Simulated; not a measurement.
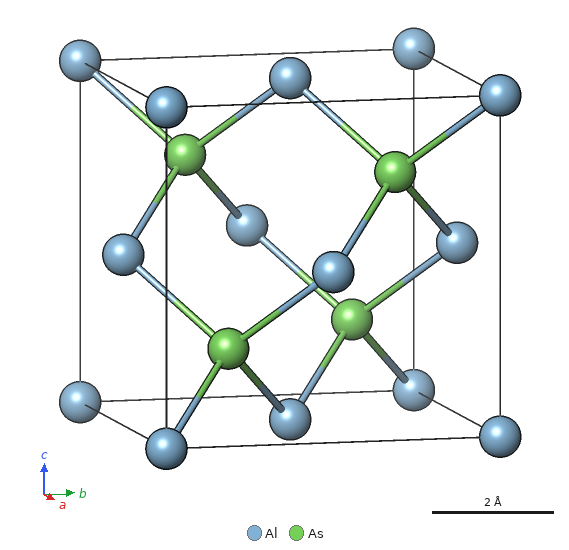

Ball-and-stick representation of a periodic structure, projected slightly off an axis. The box is the conventional unit cell; atoms on or close to its faces, edges and corners are drawn wherever they repeat.

AlAs, space group F-43m (No. 216), a = 5.73 Å, b = 5.73 Å, c = 5.73 Å, α = 90.00°, β = 90.00°, γ = 90.00°.

Calculation details: DFT PBE, scalar-relativistic, plane waves, PAW; plane-wave cutoff 420 eV, k-points about 0.22 Å⁻¹ apart, Gaussian smearing of 0.05 eV, no spin polarisation.

**Classify it as metallic or gapped, with the value.**

A semiconductor at this level, with a gap of 1.50 eV on the k-mesh (the true edges may lie between mesh points, so the gap can be somewhat smaller).

**Would the cell expand or shrink if it could?**

The computed pressure is 0.0 GPa, close to zero.

Its origin is a structure as deposited in the Crystallography Open Database. Earlier steps of the study may have refined or changed the cell and positions. It went into a calculation with the program.

Time and hardware: the PBE single point behind this (6 atoms in its input) took 4 s (wall time) on 2 threads of Arm Neoverse V2, with a peak memory of 0.38 GiB. Command: `dft run input.yaml --threads 2 --pin off --max-ram 5120MiB --backend cpu --events-out ev --progress --plain --runs-dir out`. The host was shared, and the program was a development build.
